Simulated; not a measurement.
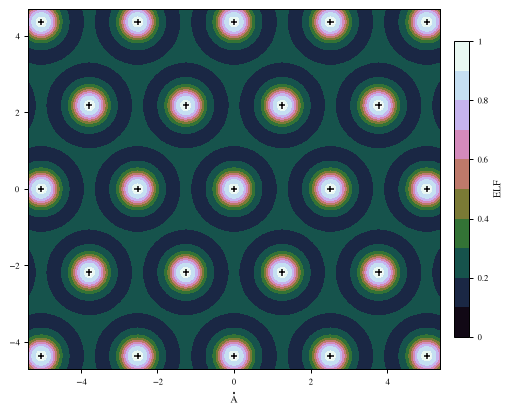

The ELF on a plane through atoms (crosses mark nuclei in the plane).

Level of theory: DFT PBE+D3(BJ), scalar-relativistic, plane waves, PAW.

Candidates:
A. Cu, a = 3.56 Å, b = 3.56 Å, c = 3.56 Å, α = 90.00°, β = 90.00°, γ = 90.00°. Space group Fm-3m; computed without spin polarisation.
B. SnO (slab), a = 3.82 Å, b = 3.74 Å, c = 30.63 Å, α = 90.00°, β = 90.00°, γ = 90.00°. Changed on purpose from its base cell (strain along y -0.020, atoms relaxed).
C. Cu16GeH4 (slab), a = 5.04 Å, b = 5.04 Å, c = 25.77 Å, α = 90.00°, β = 90.00°, γ = 90.00°. Computed without spin polarisation.

> Which system is this?

Candidate A: Cu on the (111) plane of the conventional cell, which holds Cu. Cu–Cu (2.52 Å): the ELF is about 0.20 at the midpoint: no localised pair shows between them.

Timing: 3 timed runs behind this took 3.8 s to 4.8 min of wall time each, on 2 to 8 threads of Intel Xeon 6975P-C (Granite Rapids) or Intel Xeon Platinum 8259CL (Skylake/Cascade Lake). The hosts were shared, so the times are rough. The program was a development build.
